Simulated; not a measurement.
ZnGa$_{2}$O$_{4}$, 56 atoms, a = 8.33 Å, b = 8.33 Å, c = 8.33 Å, α = 90.00°, β = 90.00°, γ = 90.00°.

Space group Fd-3m; a cell that goes back to a database of computed crystals (as listed there, or changed since), not necessarily the ambient phase; started from the database structure prototype, which need not be the ambient phase; computed pressure about 8 GPa in this cell.

The calculation used an electronic-structure code, DFT, PBE with spin-orbit coupling, plane waves, PAW.

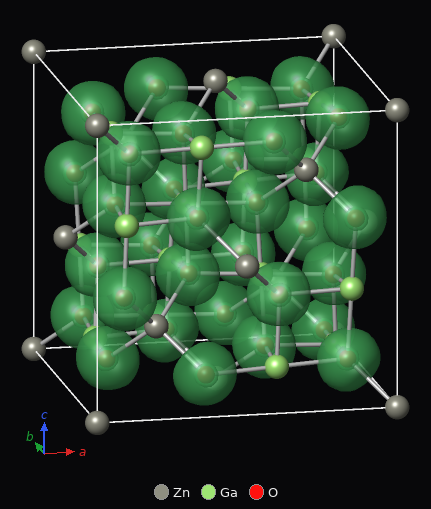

ZnGa$_{2}$O$_{4}$. Isosurface of the electron localisation function at 0.65 (green), seen slightly off an axis. Only the valence region is drawn (cores and ρ < 0.01 e/Å³ removed). Sticks mark near contacts.

Core electrons are frozen (PAW), and the valence fields are smoothed inside the atomic spheres.

### Identify the bonds, lone pairs and shells in this picture.

The surface consists of 32 regions wrapped around O (the valence shell of each), counted in one cell of 56 atoms. Any copies at cell faces, edges or corners count once. Profiles from the grid: Zn–O (1.97 Å): the ELF peaks at about 0.85 in the valence shell of O, 0.6 Å from its nucleus, and is about 0.25 at the midpoint (no localised pair shows between them). Ga–O (1.99 Å): the ELF peaks at about 0.85 in the valence shell of O, 0.6 Å from its nucleus, and is about 0.30 at the midpoint.

### Metal or insulator at this level of theory?

It is gapped, with a Kohn–Sham gap of 2.6 eV on the k-point mesh (the band edges may lie off the mesh, which would make the gap smaller).

The run behind this (14 atoms in its input) took 15 s on one NVIDIA H100 GPU, with 2 threads of AMD EPYC 7R13 (Zen 3). The host was shared, and the program was a development build.
